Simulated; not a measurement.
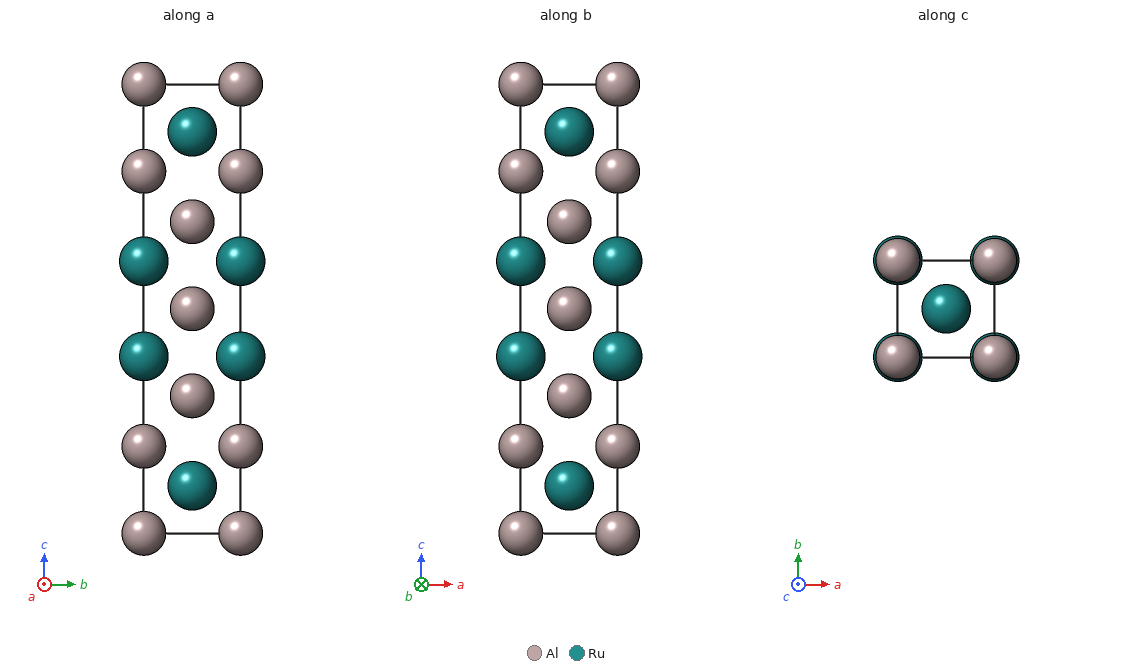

Crystal structure, spheres-only style, seen along the a axis, along the b axis and along the c axis. The lines enclose the conventional unit cell; boundary atoms appear with their images.

Cell parameters: a = 3.08 Å, b = 3.08 Å, c = 14.27 Å, α = 90.00°, β = 90.00°, γ = 90.00°.

The composition is Al₃Ru₂.

### What lattice type does the structure have?

Body-centred tetragonal.

### Space group?

I4/mmm (No. 139), with Al on 2a, Al on 4e and Ru on 4e.

The model was built from a structure listed in the Materials Project. Earlier steps of the study, as a rule a relaxation of our own, may have changed the cell and positions, so they can lie some per cent off the listed ones. The program was used for an electronic-structure calculation on it.

Timing: the r2SCAN single point behind this (10 atoms in its input) took 37 s (wall time) on 2 threads of Arm Neoverse V2, with a peak memory of 1 GiB. The host was shared, so the time is rough. The program was a development build.
